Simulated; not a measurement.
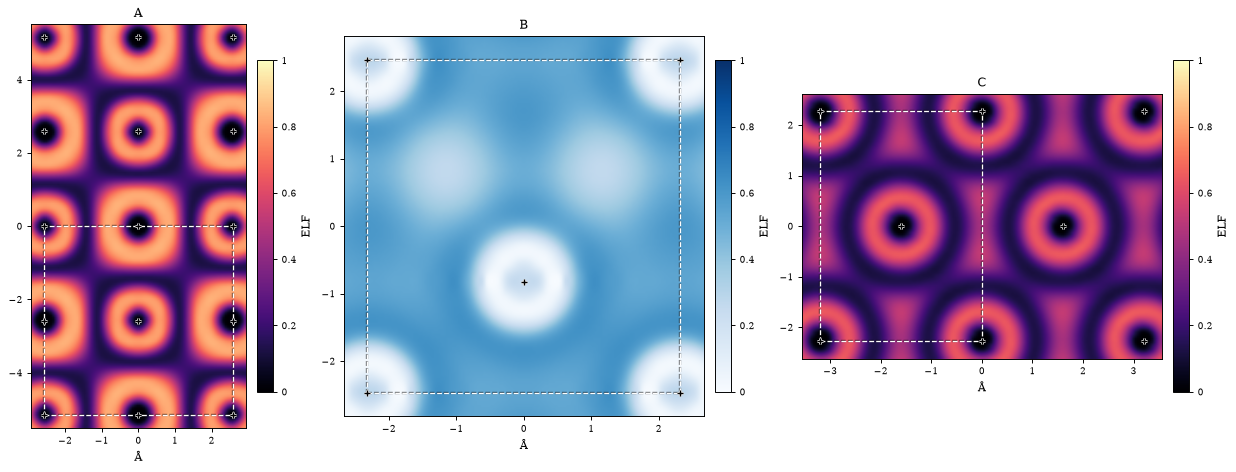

The electron localisation function of 3 systems, each on a plane through atoms (crosses mark nuclei in the plane).

Theory: DFT PBEsol, scalar-relativistic, plane waves, PAW.

System 1: Al, the (110) plane of the conventional cell. Space group P6₃/mmc; a generated structure, not necessarily the stable one.

```xyz
2
Lattice="2.8508 0.0000 0.0000 -1.4254 2.4689 0.0000 0.0000 0.0000 4.6363" Properties=species:S:1:pos:R:3 pbc="T T T"
Al    0.0000    1.6459    3.4772
Al    1.4254    0.8229    1.1591
```

System 2: Ti, the (101̄) plane of the conventional cell. Space group Im-3m; computed without spin polarisation.

System 3: ZrS, the (100) plane of the conventional cell. Space group Fm-3m.

```
Zr S
1.0
     5.16615    0.00000    0.00000
     0.00000    5.16615    0.00000
     0.00000    0.00000    5.16615
Zr S
4 4
Direct
  0.00000 0.00000 0.00000
  0.50000 0.50000 0.00000
  0.50000 0.00000 0.50000
  0.00000 0.50000 0.50000
  0.50000 0.00000 0.00000
  0.00000 0.50000 0.00000
  0.00000 0.00000 0.50000
  0.50000 0.50000 0.50000
```

Question: Which map belongs to which system?

Answer: Panel A is system 3, ZrS: the plane holds Zr and S. Zr–S (2.58 Å): the ELF peaks at about 0.85 in the valence shell of S, 0.8 Å from its nucleus, and is about 0.25 at the midpoint: no localised pair shows between them. Panel B is system 1, Al: the plane holds Al. Al–Al (2.84 Å): the ELF peaks at about 0.65 between the atoms. Panel C is system 2, Ti: the plane holds Ti. Ti–Ti (2.78 Å): the ELF is about 0.20 at the midpoint (no localised pair shows between them).

Wall-clock times: PBEsol cell relaxation (2 runs), 3.2 to 5.8 s each on 2 to 4 threads; PBEsol single point (8 atoms), 15 s on one thread. They ran on Arm Neoverse V1 or Intel Xeon 6975P-C (Granite Rapids). Launch command of the longest: `dft run input.yaml --threads 1 --pin off --max-ram 2560MiB --backend cpu --events-out ev --progress --plain --runs-dir out`. Each time covers all that its run computed. The hosts were shared with other jobs. The program was a development build.
